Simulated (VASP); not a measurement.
# Energy of Ge along an even scaling of the cell

System: Ge (12 atoms in the cell).
Method: Kohn-Sham DFT of a periodic cell, PBEsol, VASP PAW PBE potentials, recommended, no spin polarisation (VASP 6.6.1).

The 7 runs differ only in the geometry, by an even scaling of the cell at fixed fractional positions. The structure derives from an entry of the Crystallography Open Database.

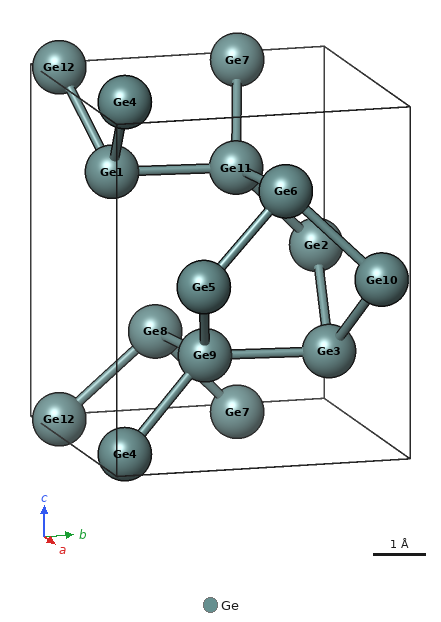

Figure 1. The structure of run 4 (ball-and-stick view of the cell of the calculation, seen slightly off an axis; atoms are numbered from 1 in the order of the input). An atom can appear more than once, as a periodic image.

### INCAR of run 4
```
PREC     = Accurate       # precision mode
ENCUT    = 520            # plane-wave cutoff, eV
EDIFF    = 1E-7           # SCF threshold, eV
ISMEAR   = -1             # smearing method
SIGMA    = 0.05           # smearing width, eV
LREAL    = F              # projectors in reciprocal space
LASPH    = T              # aspherical terms in the spheres
NELM     = 60             # most SCF steps
ALGO     = Normal         # electronic algorithm
ISIF     = 2              # what is computed and relaxed
LWAVE    = F              # write WAVECAR
LCHARG   = F              # write CHGCAR
GGA      = PS             # functional
NBANDS   = 96             # bands
KPAR     = 4
```

### KPOINTS of run 4
```
regular mesh
0
Gamma
  5 5 4
```

### POSCAR of run 4
```
Ge
1.0
    5.9300000000      0.0000000000      0.0000000000
    0.0000000000      5.9300000000      0.0000000000
    0.0000000000      0.0000000000      6.9800000000
Ge
12
Direct
    0.3750000000      0.1667000000      0.7500000000
    0.3333000000      0.8750000000      0.5000000000
    0.6250000000      0.8333000000      0.2500000000
    0.6667000000      0.1250000000      0.0000000000
    0.8750000000      0.3333000000      0.5000000000
    0.8333000000      0.6250000000      0.7500000000
    0.1250000000      0.6667000000      0.0000000000
    0.1667000000      0.3750000000      0.2500000000
    0.5750000000      0.4250000000      0.2500000000
    0.9250000000      0.9250000000      0.5000000000
    0.4250000000      0.5750000000      0.7500000000
    0.0750000000      0.0750000000      0.0000000000
```

Command:
```bash
cat potpaw_PBE.64/Ge_d/POTCAR > POTCAR
mpirun -np 4 vasp_std > vasp.out
```

Run 5 differs from it as follows:
```diff
-    5.9300000000      0.0000000000      0.0000000000
-    0.0000000000      5.9300000000      0.0000000000
-    0.0000000000      0.0000000000      6.9800000000
+    5.9692726677      0.0000000000      0.0000000000
+    0.0000000000      5.9692726677      0.0000000000
+    0.0000000000      0.0000000000      7.0262265127
```

### Results, with one run withheld

| run | volume per atom (Å³) | free energy per atom, from the lowest run given (meV) | pressure (GPa) | gap on the mesh (eV) |
| --- | --- | --- | --- | --- |
| 1 | 19.227 | 23.70 | 5.91 | 0.84 |
| 2 | 19.636 | 11.09 | 3.88 | 0.79 |
| 3 | 20.045 | 3.37 | 2.08 | 0.74 |
| 4 | 20.454 | 0.00 | 0.48 | 0.67 |
| 5 | 20.863 | ? | ? | ? |
| 6 | 21.272 | 4.46 | −2.23 | 0.53 |
| 7 | 21.682 | 11.48 | −3.36 | 0.47 |

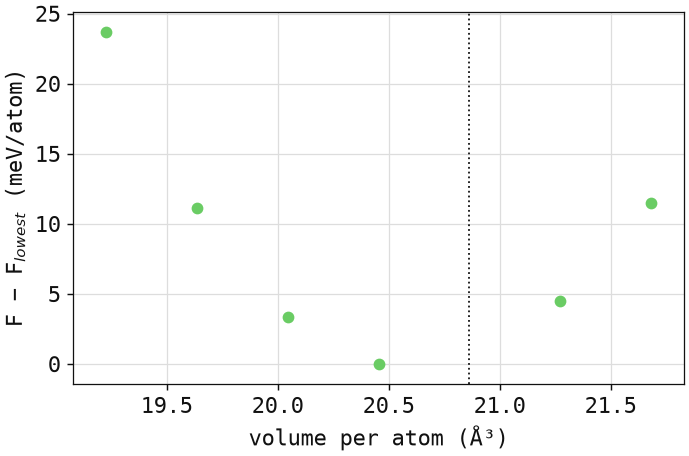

Figure 2. Free energy per atom of the runs given; the dotted line marks run 5.

What should run 5 give?

A cubic polynomial in V^(−2/3) (the Birch–Murnaghan form), fitted to the 6 runs given, misses them by under 0.01 meV per atom. With x = V^(−2/3) − 0.13414 Å⁻², it reads F = 0.44905 + 1283.9 x + 6.039e+05 x² + 2.0489e+06 x³ (meV per atom). At run 5 it gives 0.51 meV per atom, and the run itself gives 0.51. The slope of the fit gives a pressure −dF/dV of −0.90 GPa there, and the run prints −0.95 GPa. The two needn't agree exactly: the fit is approximate, and the printed stress carries an error of its own. The fit has its minimum at 20.600 Å³ per atom, where V d²F/dV² gives 73.1 GPa. Cell shape and fractional positions are held, so this is the stiffness under even scaling; the relaxed bulk modulus wasn't computed. The gap on the mesh goes, without turning, from 0.84 eV in run 1 to 0.47 eV in run 7; run 5 has 0.60 eV. These are gaps of this functional on this mesh, which can miss the band edges; they aren't the measured gap.

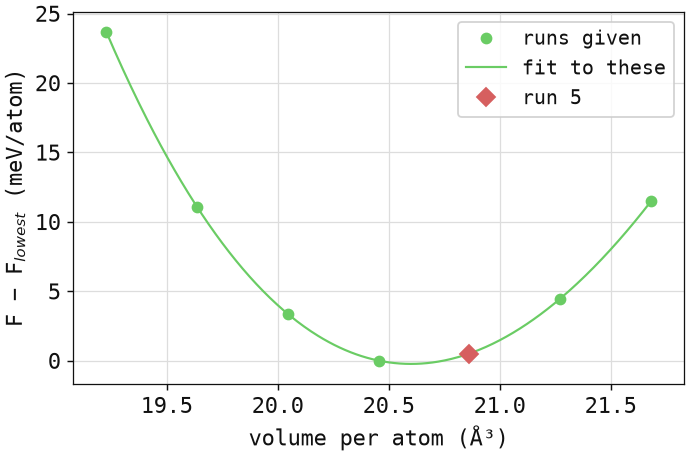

Figure 3. The fit and the withheld run.

### OSZICAR and lines of OUTCAR (run 5)
```
N       E                     dE             d eps       ncg     rms          rms(c)
DAV:   1     0.244310931764E+04    0.24431E+04   -0.71692E+04  4032   0.497E+03
DAV:   2     0.473603210020E+03   -0.19695E+04   -0.19219E+04  3456   0.129E+03
DAV:   3     0.944873382384E+01   -0.46415E+03   -0.45168E+03  3472   0.309E+02
DAV:   4    -0.548776074284E+02   -0.64326E+02   -0.61648E+02  3920   0.111E+02
DAV:   5    -0.582396821056E+02   -0.33621E+01   -0.33310E+01  3856   0.278E+01    0.738E+00
DAV:   6    -0.578578000212E+02    0.38188E+00   -0.10758E+00  3912   0.547E+00    0.394E+00
DAV:   7    -0.576689256295E+02    0.18887E+00   -0.38627E-01  3808   0.500E+00    0.512E-01
DAV:   8    -0.576733536129E+02   -0.44280E-02   -0.10190E-01  3904   0.590E+00    0.260E-01
DAV:   9    -0.576739746623E+02   -0.62105E-03   -0.17035E-02  4648   0.263E+00    0.155E-01
DAV:  10    -0.576745383402E+02   -0.56368E-03   -0.66339E-03  3832   0.101E+00    0.616E-02
DAV:  11    -0.576745656558E+02   -0.27316E-04   -0.11941E-03  3784   0.975E-01    0.209E-02
DAV:  12    -0.576746002882E+02   -0.34632E-04   -0.36357E-04  4448   0.128E-01    0.940E-03
DAV:  13    -0.576746010845E+02   -0.79634E-06   -0.14087E-05  4408   0.245E-02    0.319E-03
DAV:  14    -0.576746009253E+02    0.15919E-06   -0.13575E-06  3968   0.132E-02    0.656E-04
DAV:  15    -0.576746009849E+02   -0.59550E-07   -0.11253E-06  3384   0.961E-03    0.708E-04
DAV:  16    -0.576746009763E+02    0.86293E-08   -0.12665E-07  2080   0.223E-02
   1 F= -.57674601E+02 E0= -.57674427E+02  d E =-.348355E-03
[... from OUTCAR:]
  free energy    TOTEN  =       -57.67460098 eV
  energy without entropy =      -57.67425262  energy(sigma->0) =      -57.67442680
 E-fermi :   5.2808     XC(G=0): -10.7116     alpha+bet :-11.3019
  free  energy   TOTEN  =       -57.6746009763 eV
  energy  without entropy=      -57.6742526210  energy(sigma->0) =      -57.67442680
```

Wall times with 12 atoms in the input: PBEsol equation of state (6 runs), 4.2 to 4.5 min each; PBEsol single point, 4.6 min. They ran on 4 MPI ranks of AMD EPYC 7R43 (Zen 3). Each time covers all that its run computed. The hosts were shared with other jobs, which can slow a run.
